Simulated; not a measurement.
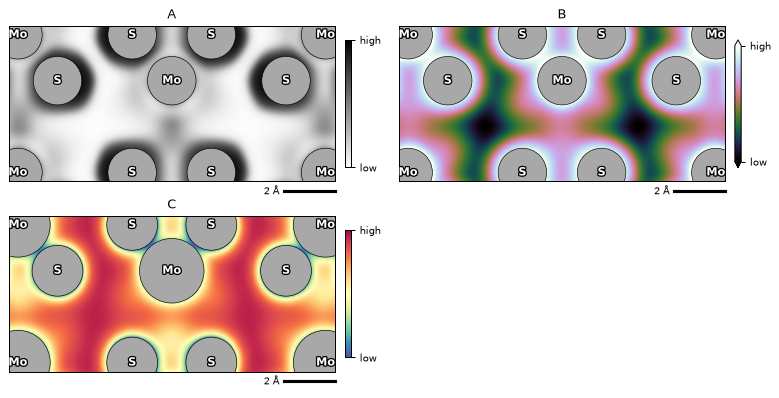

MoS$_{2}$: 3 fields on the (110) plane of the conventional cell, with unlabelled colour scales. Grey discs cover the atomic cores.

Space group P6₃/mmc; a cell that goes back to a database of computed crystals (as listed there, or changed since), not necessarily the ambient phase; computed without spin polarisation.

Level of theory: DFT LDA, scalar-relativistic, plane waves, PAW.

```yaml
crystal:
  lattice:
    - [3.12220, 0.00000, 0.00000]
    - [-1.56110, 2.70390, 0.00000]
    - [0.00000, 0.00000, 12.07944]
  atoms:
    - { symbol: Mo, position: [0.66667, 0.33333, 0.25000] }
    - { symbol: Mo, position: [0.33333, 0.66667, 0.75000] }
    - { symbol: S, position: [0.66667, 0.33333, 0.62134] }
    - { symbol: S, position: [0.33333, 0.66667, 0.37866] }
    - { symbol: S, position: [0.66667, 0.33333, 0.87866] }
    - { symbol: S, position: [0.33333, 0.66667, 0.12134] }
```

> Match the panels to the quantities (electron localisation function, electrostatic potential energy of an electron and valence pseudo-density).

Panel A: electron localisation function. Panel B: valence pseudo-density. Panel C: electrostatic potential energy of an electron (low next to the atoms, rising into the space between them). From the grid: Mo–S (2.38 Å): ρ is about 0.63 e/Å³ halfway; the ELF peaks at about 0.85 in the valence shell of S, 0.8 Å from its nucleus, and is about 0.45 at the midpoint.

Timing: the LDA cell relaxation behind this (6 atoms in its input) needed 4.8 s of wall time on 8 threads of Intel Xeon 6975P-C (Granite Rapids), with a peak memory of 0.65 GiB. Launch command: `dft run input.yaml --threads 8 --pin off --max-ram 28672MiB --backend cpu --events-out ev --progress --plain --runs-dir out`. The host was shared, and the program was a development build.
